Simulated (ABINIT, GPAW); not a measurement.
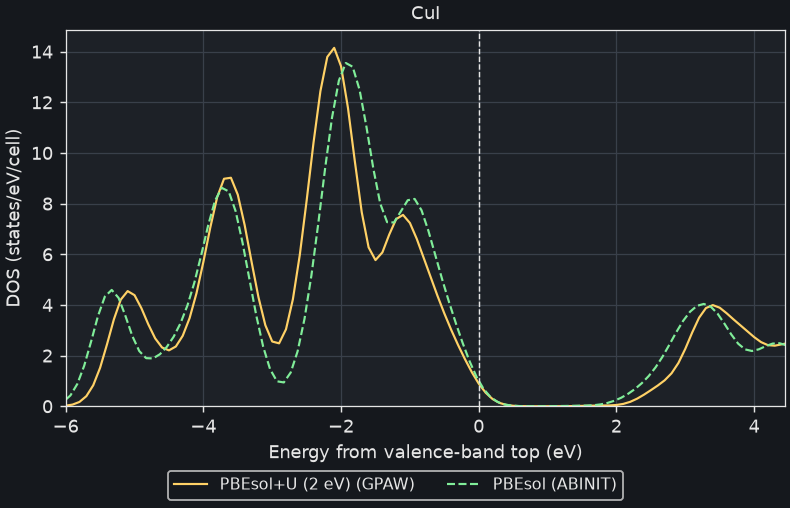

Total densities of states of CuI, space group P4/nmm, 4 atoms in the cell (a = 4.090 Å, c = 6.551 Å (tetragonal axes)), by two methods on the same cell. The DOS curves are built from the levels of the k mesh with Gaussians 0.55 eV wide, which also blur the band edges; ripples of that width can come from the mesh. Each is counted from its own valence-band top.

How do the methods compare?

PBEsol+U (2 eV) (GPAW) gives a gap of 1.73 eV and PBEsol (ABINIT) gives a gap of 1.46 eV. In the window shown, the tallest filled peak lies at −2.1 eV in PBEsol+U (2 eV) (GPAW) and −1.9 eV in PBEsol (ABINIT).

Settings. PBEsol+U (2 eV) (GPAW): Cu d U = 2 eV, PAW data sets generated in the run's folder for this functional, no spin polarisation, no spin-orbit coupling, 6×6×4 k mesh, 600 eV cutoff, Fermi-Dirac smearing of 0.05 eV (GPAW). PBEsol (ABINIT): PseudoDojo NC SR PBEsol v0.4.1 standard, no spin polarisation, no spin-orbit coupling, 7×7×4 k mesh, 1252 eV cutoff, Fermi-Dirac smearing of 0.05 eV (ABINIT).

Gaps are the smallest over all k points computed. The two runs differ in program as well. Spin-orbit coupling is left out, which matters for I. The usual form of CuI is zincblende. LDA, GGA and most meta-GGA functionals understate gaps.

Wall time with 4 atoms in the input: PBEsol+U band structure in GPAW, 4.7 min on one thread of Arm Neoverse V1. The hosts were shared with other jobs.
